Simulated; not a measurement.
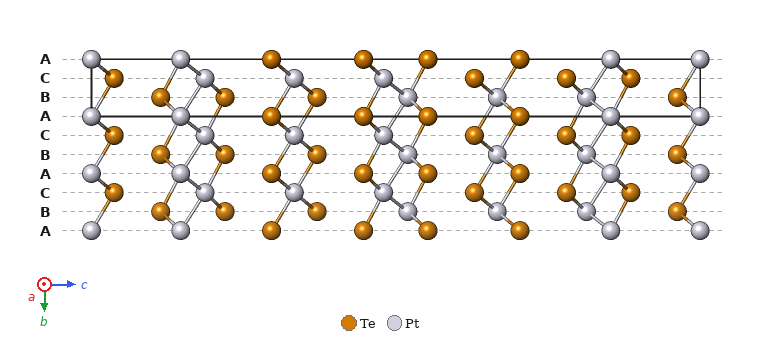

The picture looks along a close-packed row of the hexagonal mesh; c points to the right. The dashed lines mark the three columns A (0, 0), B (1/3, 2/3) and C (2/3, 1/3). The sequence starts with the first layer at or above the cell's origin.

The compound is Te4Pt3, taken as the geometry relaxed with DFT r2SCAN, scalar-relativistic, plane waves, PAW.

Give the sequence of layers in one repeat, with element and column.

Answer. Pt(A) – Te(C) – Te(B) – Pt(A) – Pt(C) – Te(B) – Te(A) – Pt(C) – Te(B) – Te(A) – Pt(C) – Pt(B) – Te(A) – Te(C) – Pt(B) – Te(A) – Te(C) – Pt(B) – Pt(A) – Te(C) – Te(B) (21 layers in 36.99 Å).

Cost: the r2SCAN cell relaxation behind this (7 atoms in its input) took 13 min of wall time on 2 threads of Intel Xeon Platinum 8375C (Ice Lake). The host was shared, and the program was a development build.
